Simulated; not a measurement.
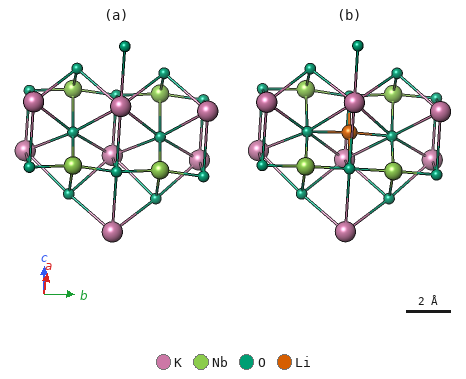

Left: perfect KNbO3. Right: the same region with one point defect, after relaxing the atoms in a supercell of 40 sites. A ball-and-stick model of the atoms within 4.6 Å of one point, in a slice 4.2 Å thick across the line of sight, seen from a free direction.

The calculation used an electronic-structure code, DFT PBE, scalar-relativistic, plane waves, PAW. (plane-wave cutoff 420 eV; k-point mesh 2 × 2 × 2; occupations gaussian; smearing width 0.01 eV; collinear spin) The cell is small and the k-mesh coarse, so the numbers are rough. The axes drawn are those of the host's conventional cell.

What kind of defect was made?

Answer. An extra lithium atom is put between the host's atoms (an interstitial).

The charge state of the cell is 0.

How does the lattice respond?

Answer. The Li atom starts with 4 O at 2.00 to 2.21 Å, 2 K at 2.01 Å around its place and ends with 4 O at 1.94 to 2.00 Å, 2 K at 2.32 Å. Of the host's atoms, a potassium atom moves furthest from its site, by 0.32 Å. The Li atom itself moves 0.16 Å from where it was put. The cell ends without a net magnetic moment. Relaxing the atoms from the host's sites lowers the energy by 1.26 eV. At a tolerance of 0.02 Å the relaxed supercell has space group Fmm2.

Wall time of the runs, where recorded: PBE single point (40 atoms), 4.4 s; PBE relaxation (41 atoms), 4.7 min. They ran on 4 threads of Intel Xeon 6975P-C (Granite Rapids). Launch command: `dft run input.yaml --threads 4 --pin off --max-ram 6144MiB --backend cpu --events-out ev --progress --plain --runs-dir out`. This isn't a like-for-like benchmark. The machines were shared with other jobs. The program was a development build.
